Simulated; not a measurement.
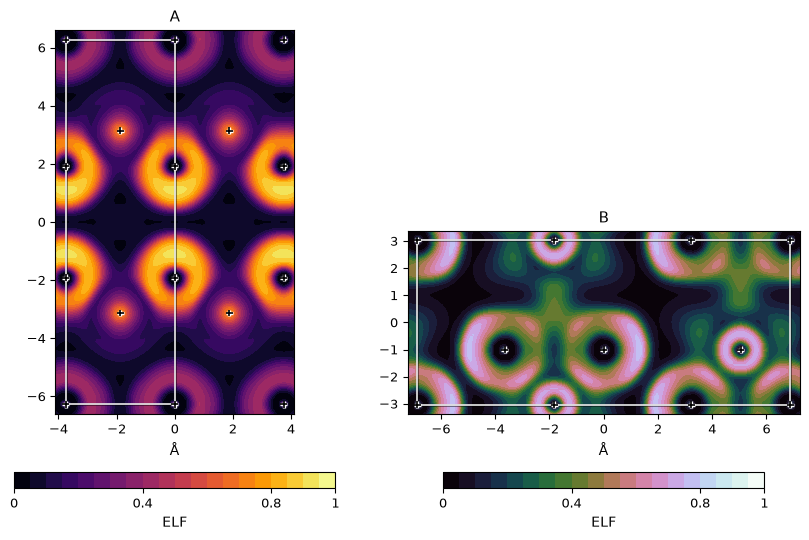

The electron localisation function of 2 systems, each on a plane through atoms (crosses mark nuclei in the plane).

Method: DFT PBE+D3(BJ), scalar-relativistic, plane waves, PAW.

System 1: TlNi2S2, the (100) plane of the conventional cell. Space group I4/mmm; computed without spin polarisation.

System 2: Te2W, the (110) plane of the conventional cell. Space group P6₃/mmc; a structure from a database of computed crystals, not necessarily the ambient phase.

### Which map belongs to which system?

Panel A is system 1, TlNi2S2: the plane holds Tl, Ni and S. Ni–S (2.23 Å): the ELF peaks at about 0.80 in the valence shell of S, 0.8 Å from its nucleus, and is about 0.45 at the midpoint. Panel B is system 2, Te2W: the plane holds Te and W. Te–W (2.72 Å): the ELF is about 0.60 at the midpoint.

Time and hardware: of two timed runs behind this (PBE+D3(BJ) single point; inputs of 5 to 6 atoms), the shorter needed 1.9 min of wall time and the longer 3.7 min, on one thread of Arm Neoverse V1. The hosts were shared with other jobs. The program was a development build.
